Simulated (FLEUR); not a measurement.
**CuO: 5 runs along one coordinate**

System: CuO (4 atoms in the cell).
Method: Kohn-Sham DFT of a periodic cell, LDA, all-electron, no spin polarisation (FLEUR MaX-R8.1 (later development tree)).

The 5 runs differ only in the geometry, by an even scaling of the cell at fixed fractional positions. The structure derives from a Materials Project entry.

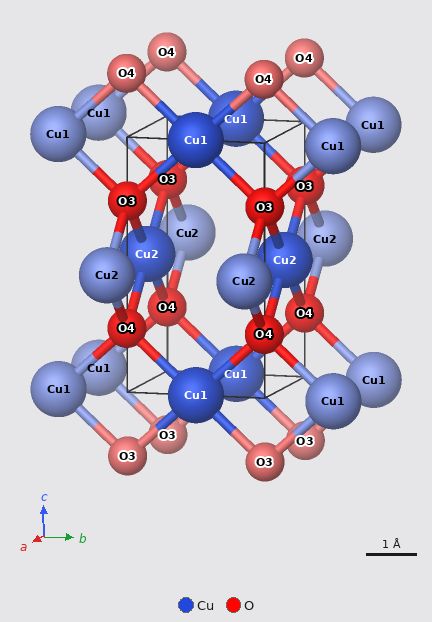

Figure 1. The structure of run 3 (ball-and-stick view of the cell of the calculation, seen slightly off an axis; neighbours outside the cell are drawn fainter; atoms are numbered from 1 in the order of the input). An atom can appear more than once, as a periodic image.

**Input of run 3**
```
<?xml version="1.0" encoding="UTF-8" standalone="no"?>
<fleurInput fleurInputVersion="0.39">
   <comment>
      CuO                                                                                                 
   </comment>
   <calculationSetup>
      <cutoffs Kmax="5.27" Gmax="16.3" GmaxXC="16.3" numbands="0"/>
      <scfLoop itmax="60" minDistance="0.00001" maxIterBroyd="15" imix="Anderson" alpha="0.05" precondParam="0.0" spinf="2.0" sdNocoIR="T"/>
      <coreElectrons ctail="T" frcor="F" kcrel="0" coretail_lmax="0"/>
      <xcFunctional name="vwn" relativisticCorrections="F"/>
      <magnetism jspins="1"/>
      <soc l_soc="F" theta="0.0" phi="0.0" spav="F"/>
      <expertModes spex="0" secvar="F"/>
      <geometryOptimization l_f="F" forcealpha="1.0" forcemix="BFGS" epsdisp="0.00001" epsforce="0.00001"/>
      <ldaU l_linMix="F" mixParam="0.05" spinf="1.0"/>
   </calculationSetup>
   <cell>
      <bzIntegration valenceElectrons="50.0" mode="hist" fermiSmearingEnergy="0.00183747">
         <kPointListSelection listName="default-1"/>
         <!-- k-points included here -->
         <xi:include xmlns:xi="http://www.w3.org/2001/XInclude" href="kpts.xml"> </xi:include>
      </bzIntegration>
      <!-- symmetry operations included here -->
      <xi:include xmlns:xi="http://www.w3.org/2001/XInclude" href="sym.xml"> </xi:include>
      <bulkLattice scale="1.0000000000">
         <bravaisMatrix>
            <row-1>    5.4414681972927115     0.0000000000000000     0.0000000000000000</row-1>
            <row-2>    0.0738368115527736     5.4410496526248124     0.0000000000000000</row-2>
            <row-3>    0.0330614885510789     0.0325881395578954     9.7818634148972290</row-3>
         </bravaisMatrix>
      </bulkLattice>
   </cell>
   <atomSpecies>
      <species name="Copper (Cu)" element="Cu" atomicNumber="29">
         <mtSphere radius="1.86" gridPoints="635" logIncrement="0.019"/>
         <atomicCutoffs lmax="8" lnonsphr="8"/>
         <electronConfig flipSpins="F">
            <coreConfig>(1s1/2) (2s1/2) (2p1/2) (2p3/2)</coreConfig>
            <valenceConfig>(3s1/2) (3p1/2) (3p3/2) (4s1/2) (3d3/2) (3d5/2)</valenceConfig>
            <stateOccupation state="(4s1/2)" spinUp="0.500000" spinDown="0.500000"/>
         </electronConfig>
         <energyParameters s="4" p="4" d="3" f="4"/>
         <lo type="SCLO" l="0" n="3" eDeriv="0"/>
         <lo type="SCLO" l="1" n="3" eDeriv="0"/>
         <lo type="SCLO" l="1" n="3" eDeriv="1"/>
         <lo type="SCLO" l="2" n="3" eDeriv="2"/>
         <lo type="SCLO" l="3" n="4" eDeriv="2"/>
      </species>
      <species name="Oxygen (O)" element="O" atomicNumber="8">
         <mtSphere radius="1.42" gridPoints="487" logIncrement="0.022"/>
         <atomicCutoffs lmax="8" lnonsphr="8"/>
         <electronConfig flipSpins="F">
            <coreConfig>(1s1/2)</coreConfig>
            <valenceConfig>(2s1/2) (2p1/2) (2p3/2)</valenceConfig>
            <stateOccupation state="(2p1/2)" spinUp="0.666667" spinDown="0.666667"/>
            <stateOccupation state="(2p3/2)" spinUp="1.333333" spinDown="1.333333"/>
         </electronConfig>
         <energyParameters s="2" p="2" d="3" f="4"/>
         <lo type="SCLO" l="0" n="2" eDeriv="2"/>
         <lo type="SCLO" l="1" n="2" eDeriv="2"/>
         <lo type="SCLO" l="2" n="3" eDeriv="2"/>
      </species>
   </atomSpecies>
   <atomGroups>
      <atomGroup species="Copper (Cu)">
         <relPos label="                   1">.0000000000 1.000/2.000 .0000000000</relPos>
         <force calculate="T" relaxXYZ="TTT"/>
      </atomGroup>
      <atomGroup species="Copper (Cu)">
         <relPos label="                   2">1.000/2.000 .0000000000 1.000/2.000</relPos>
         <force calculate="T" relaxXYZ="TTT"/>
      </atomGroup>
      <atomGroup species="Oxygen (O)">
         <relPos label="                   3">-.0015760300 .0016717800 -.2501129000</relPos>
         <relPos label="                   4">.0015760300 -.0016717800 .2501129000</relPos>
         <force calculate="T" relaxXYZ="TTT"/>
      </atomGroup>
   </atomGroups>
   <output dos="F" band="F" slice="F">
      <checks vchk="F" cdinf="F"/>
      <bandDOS minEnergy="-.5*Htr" maxEnergy="0.5*Htr" sigma="0.015" storeEVData="T"/>
      <vacuumDOS vacdos="F" integ="F" star="F" nstars="0" locx1="0.0" locy1="0.0" locx2="0.0" locy2="0.0" nstm="0" tworkf="0.0"/>
      <unfoldingBand unfoldBand="F" supercellX="1" supercellY="1" supercellZ="1"/>
      <plotting iplot="0" polar="F">
         <plot TwoD="T" vec1="  1.0  0.0  0.0" vec2="  0.0  1.0  0.0" vec3="  0.0  0.0  1.0" zero="  0.0  0.0  0.0" file="plot"/>
      </plotting>
      <chargeDensitySlicing numkpt="0" minEigenval="0.0" maxEigenval="0.0" nnne="0" pallst="F"/>
      <specialOutput eonly="F"/>
      <moessbauerParams electricFieldGradient="T" isomerShift="T" coreHyperfine="T" valenceHyperfine="T"/>
      <magneticCircularDichroism mcd="F" energyLo="-10.0" energyUp="0.0"/>
   </output>
  <!-- We include the file relax.xml here to enable relaxations (see documentation) -->
  <xi:include xmlns:xi="http://www.w3.org/2001/XInclude" href="relax.xml"> <xi:fallback/> </xi:include>
</fleurInput>
```

Command:
```bash
inpgen -f crystal.txt -profile fastHighL; fleur_MPI
```

Lattice vectors (Å) and fractional positions of run 3:
```
   2.879501    0.000000    0.000000
   0.039073    2.879279    0.000000
   0.017495    0.017245    5.176339
Cu -0.000000  0.500000  0.000000
Cu  0.500000  0.000000  0.500000
O   0.998424  0.001672  0.749887
O   0.001576  0.998328  0.250113
```

Run 4 has the same physical settings and fractional positions; its lattice vectors (Å) are:
```
   2.917393    0.000000    0.000000
   0.039587    2.917169    0.000000
   0.017726    0.017472    5.244457
```

**Results, with one run withheld**

```csv
run,volume per atom (Å³),"free energy per atom, from the lowest run given (meV)"
1,10.085,0.80
2,10.300,0.00
3,10.729,13.69
4,11.158,?
5,11.373,64.29
```

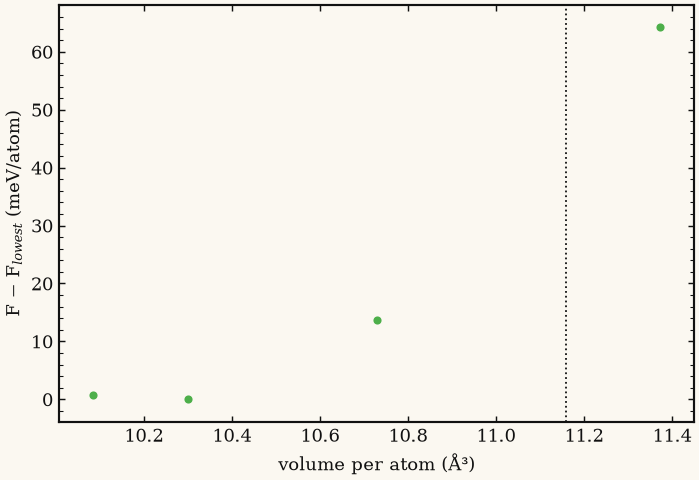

Figure 2. Free energy per atom of the runs given; the dotted line marks run 4.

Estimate the energy of run 4 from the others.

A quadratic polynomial in V^(−2/3) (the Birch–Murnaghan form), fitted to the 4 runs given, misses them by at most 0.09 meV per atom. With x = V^(−2/3) − 0.20719 Å⁻², it reads F = 7.7876 − 3123.8 x + 3.0177e+05 x² (meV per atom). At run 4 it gives 43.88 meV per atom, and the run itself gives 43.99. The fit has its minimum at 10.218 Å³ per atom, where V d²F/dV² gives 190 GPa. Cell shape and fractional positions are held, so this is the stiffness under even scaling; the relaxed bulk modulus wasn't computed.

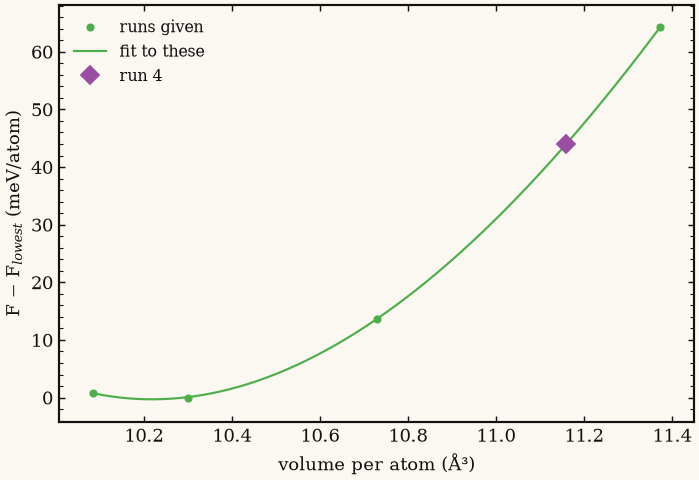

Figure 3. The fit and the withheld run.

**Output (run 4)**
```
Welcome to FLEUR        (www.flapw.de)
      MaX-Release 8.1          (www.max-centre.eu)

 ========== k-point set info ==========
 Selected k-point list: default-1
 k-point list type: mesh
 9 x 9 x 5
 Number of k points: 203

 ------------Calculation Setup---------------------------
 Number of MPI-tasks      :            1
 Number of PE/node        :            1
 Number of OMP-threads    :            1
 Most efficient MPI parallelization for:
           1           7          29         203
 Additional eigenvalue parallelization possible
 Number of basis functions:          913
 Approximate size of matrices (H+S) per k-point:         0.012 GB
 --------------------------------------------------------

 Iteration:     1   Distance:      47.78277766 me/bohr^3

 Iteration:     2   Distance:      35.73290506 me/bohr^3

 Iteration:     3   Distance:      14.59639021 me/bohr^3

 Iteration:     4   Distance:      11.81476614 me/bohr^3

 Iteration:     5   Distance:       6.67296144 me/bohr^3

 Iteration:     6   Distance:       5.00584111 me/bohr^3

 Iteration:     7   Distance:       1.27541843 me/bohr^3

 Iteration:     8   Distance:       0.91913278 me/bohr^3

 Iteration:     9   Distance:       1.24242594 me/bohr^3

 Iteration:    10   Distance:       0.14117005 me/bohr^3

 Iteration:    11   Distance:       0.06969613 me/bohr^3

 Iteration:    12   Distance:       0.01032757 me/bohr^3

 Iteration:    13   Distance:       0.00463046 me/bohr^3

 Iteration:    14   Distance:       0.00097867 me/bohr^3

 Iteration:    15   Distance:       0.00087943 me/bohr^3

 Iteration:    16   Distance:       0.00066781 me/bohr^3

 Iteration:    17   Distance:       0.00049898 me/bohr^3

 Iteration:    18   Distance:       0.00034837 me/bohr^3

 Iteration:    19   Distance:       0.00009519 me/bohr^3

 Iteration:    20   Distance:       0.00003320 me/bohr^3

 Iteration:    21   Distance:       0.00000393 me/bohr^3

 ********************************************************************
 Run finished successfully
 Stop message:
   all done
 ********************************************************************
```

Notes: The run has no spin polarisation, so a magnetic state may lie lower.

Time and hardware: 5 timed runs behind this (LDA equation of state; inputs of 4 atoms) took 16 to 21 min of wall time each (median 18 min), on one thread of Arm Neoverse V2. The hosts were shared with other jobs.
